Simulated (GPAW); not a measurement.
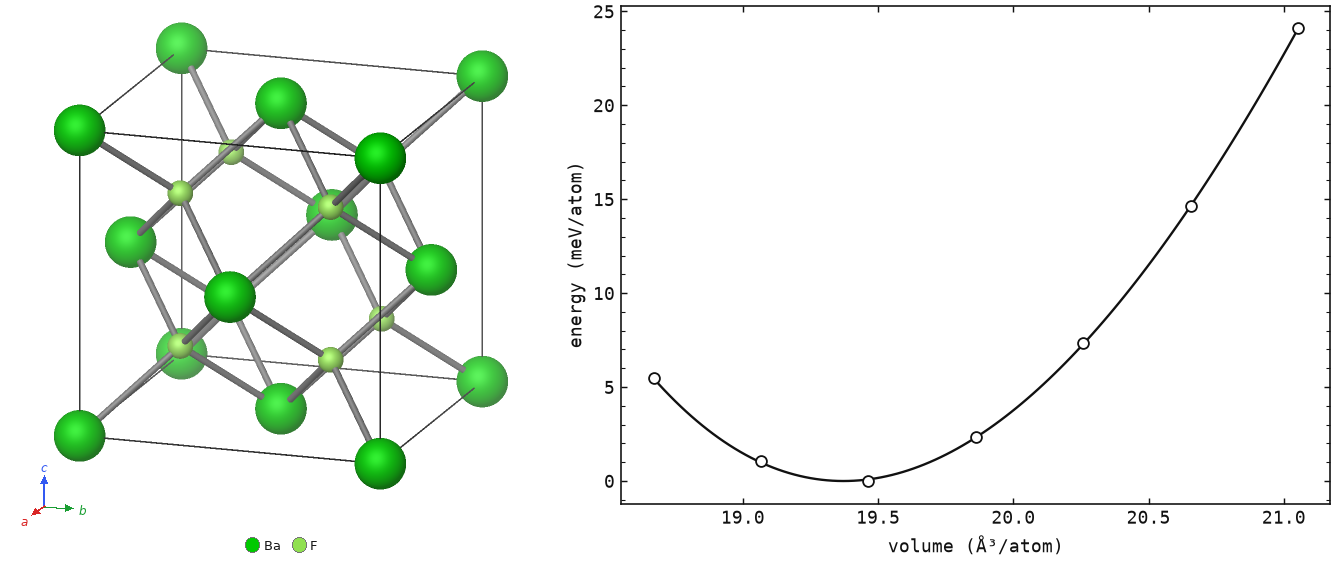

The picture above shows the energy against volume for BaF₂, space group Fm-3m (No. 225). The conventional cell is drawn beside the plot.

Starting cell:
```xyz
3
Lattice="0.0000 3.1000 3.1000 3.1000 0.0000 3.1000 3.1000 3.1000 0.0000" Properties=species:S:1:pos:R:3 pbc="T T T"
Ba    0.0000    0.0000    0.0000
F     4.6501    4.6501    4.6501
F     1.5500    1.5500    1.5500
```

Computed with GPAW 26.7.0: PAW DFT in plane waves, on a grid or in atomic orbitals, no spin polarisation; energies at scaled volumes of the given cell, shape and fractions fixed, counted from the fit's minimum, third-order Birch-Murnaghan fit. Level: PBEsol with D4.

- k mesh: 6×6×6
- occupations: Fermi–Dirac
- smearing width: 0.05 eV
- potentials: PAW data sets made by gpaw setup for the functional
- wave cutoff: 800 eV
- program settings: basis pw

This calculation gives: equilibrium volume 19.37 Å³/atom and bulk modulus 63.5 GPa.

Now the level changes from PBEsol with D4 to PBEsol with D3(BJ). What happens?

The equilibrium volume falls from 19.37 to 19.17 Å³/atom (−1.0 %) and the bulk modulus rises from 63.5 to 66.0 GPa (+3.9 %).

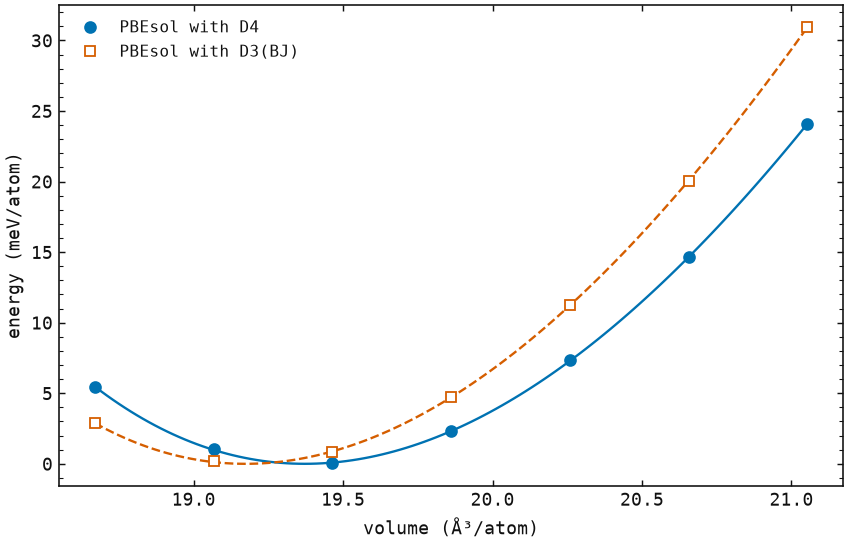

The two results together.

V0 and the bulk modulus come from third-order Birch–Murnaghan fits.

Wall time of the runs with 3 atoms in the input: PBEsol+D3(BJ) equation of state, 3.3 min; PBEsol+D4 equation of state, 3.3 min. They ran on one thread of Intel Xeon Platinum 8488C (Sapphire Rapids). Each time covers all that its run computed. The hosts were shared with other jobs.
